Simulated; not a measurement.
Consider YCu.

The calculation's input:

```
crystal:
  lattice:
    - [3.5544117398, 0.0, 0.0]
    - [0.0, 3.5544117398, 0.0]
    - [0.0, 0.0, 3.5544117398]
  atoms:
    - { symbol: "Y", position: [0.5, 0.5, 0.5] }
    - { symbol: Cu, position: [0.0, 0.0, 0.0] }
basis:
  ecutwfc: 500
kpoints:
  mp_grid: { grid: [12, 12, 12] }
hamiltonian:
  xc: r2scan
scf:
  occupations: { method: gaussian, width: 0.1 }
output:
  forces: true
  stress: true
  eigenvalues: true
  write_density: true
  write_potential: true
  elf: true
  volumetric_format: npy
relax:
  adjacent_minimum: "off"
  f_tol: 0.01
  max_steps: 60
  cell: { stress_tol: 0.1 }
```

Command:

```sh
dft run input.yaml --threads 1 --pin off --max-ram 2560MiB --backend cpu --events-out ev --progress --plain --runs-dir out
```

Below, planes, directions and counts refer to the conventional cell (a = 3.46 Å, b = 3.46 Å, c = 3.46 Å, α = 90.00°, β = 90.00°, γ = 90.00°).

The fields are those of the run's last geometry, not of the input's.

Space group Pm-3m; computed without spin polarisation.

All numbers below come from an electronic-structure code, DFT r2SCAN, scalar-relativistic, plane waves, PAW.

Question: Predict the valence pseudo-density and electron localisation function between the atoms.

Answer: Y–Cu (3.00 Å): ρ at the midpoint is about 0.16 e/Å³; the ELF is about 0.20 at the midpoint (no shared electron pair shows on this line).

Question: Does the calculation give a band gap?

Answer: It has no gap at the Fermi level in this calculation.

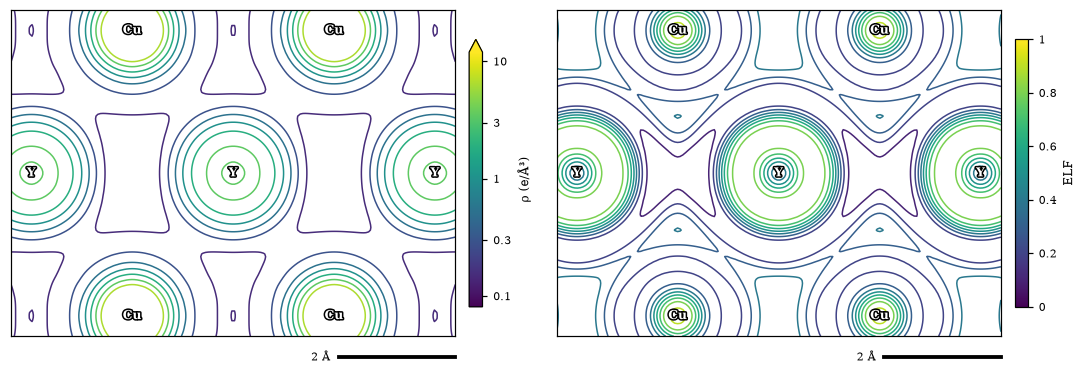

Computed valence pseudo-density and electron localisation function on the (110) plane of the conventional cell, in this order. 

In a PAW calculation such maps are meaningful between the atoms, not at the nuclei.

Time and hardware: the r2SCAN cell relaxation behind this (2 atoms in its input) took 70 s (wall time) on one thread of Arm Neoverse V1, with a peak memory of 0.47 GiB. The host was shared, and the program was a development build.
